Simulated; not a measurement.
Sb

The calculation's input:

```
crystal:
  lattice:
    - [1.2547042911, 3.1367607277, 3.1367607277]
    - [3.1367607277, 1.2547042911, 3.1367607277]
    - [3.1367607277, 3.1367607277, 1.2547042911]
  atoms:
    - { symbol: Sb, position: [0.0, 0.0, 0.0] }
basis:
  ecutwfc: 420
kpoints:
  mp_grid: { grid: [20, 20, 20] }
hamiltonian:
  xc: pbe
  dispersion: d3bj
scf:
  occupations: { method: gaussian, width: 0.15 }
output:
  forces: true
  stress: true
  eigenvalues: true
  write_density: true
  write_potential: true
  elf: true
  volumetric_format: npy
```

Run with:

```sh
dft run input.yaml --threads 1 --pin off --max-ram 1228MiB --backend cpu --events-out ev --progress --plain --runs-dir out
```

Below, planes, directions and counts refer to the conventional cell (a = 2.66 Å, b = 2.66 Å, c = 13.04 Å, α = 90.00°, β = 90.00°, γ = 120.00°).

Space group R-3m; a cell that goes back to a database of computed crystals (as listed there, or changed since), not necessarily the ambient phase; computed pressure about 44 GPa in this cell; computed without spin polarisation.

Computed with DFT PBE+D3(BJ), scalar-relativistic, plane waves, PAW.

Question: What will maps of the valence pseudo-density and electron localisation function show?

Answer: Sb–Sb (2.66 Å): the density is about 0.44 e/Å³ at the midpoint; the ELF is about 0.45 at the midpoint.

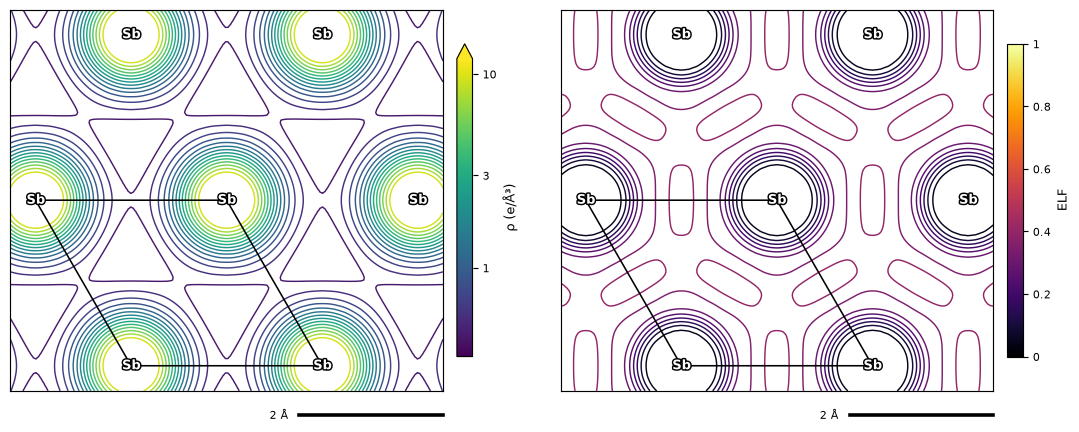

Computed valence pseudo-density and electron localisation function on the (001) plane of the conventional cell, in this order. 

Run time: the PBE+D3(BJ) single point behind this needed 8.8 s (wall time) on one thread (processor not recorded). The program was a development build.
